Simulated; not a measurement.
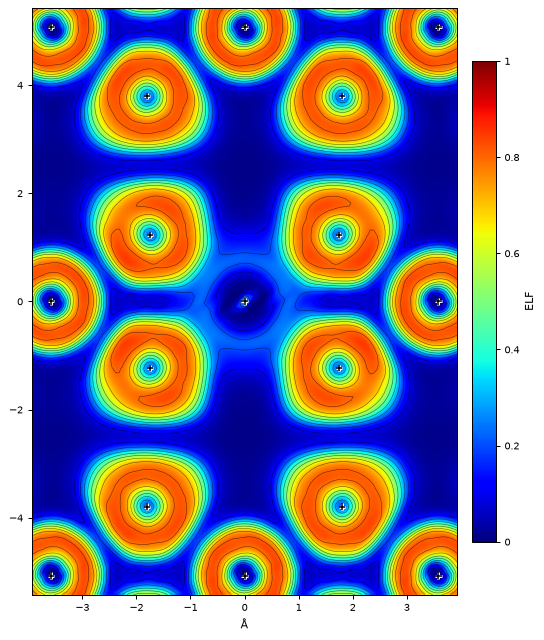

The electron localisation function on a plane through atoms (crosses mark nuclei in the plane).

The calculation used DFT, r2SCAN, plane-wave PAW, default files, scalar-relativistic.

Candidates:
A. Zr7GeO16 (cell with a defect), a = 7.17 Å, b = 7.17 Å, c = 7.17 Å, α = 60.00°, β = 60.00°, γ = 60.00°. Computed pressure about −2 GPa in this cell.
B. AlHO2, a = 8.40 Å, b = 2.84 Å, c = 4.87 Å, α = 90.00°, β = 90.00°, γ = 90.00°. Space group Pnma; a cell that goes back to a database of computed crystals (as listed there, or changed since), not necessarily the ambient phase.

**Which system is this?**

Candidate A: Zr7GeO16 on the (011̄) plane of the calculation cell, which holds Ge, Zr and O. Ge–O (2.14 Å): the ELF peaks at about 0.85 in the valence shell of O, 0.6 Å from its nucleus, and is about 0.40 at the midpoint. Zr–O (2.19 Å): the ELF peaks at about 0.85 in the valence shell of O, 0.6 Å from its nucleus, and drops to about 0.20 between the two atoms: no localised pair shows between them.

Cost: of two timed runs behind this (inputs of 16 to 24 atoms), the shorter took 28 s of wall time and the longer 47 s, on one thread of Arm Neoverse V1. The hosts were shared, so the times are rough. The program was a development build.
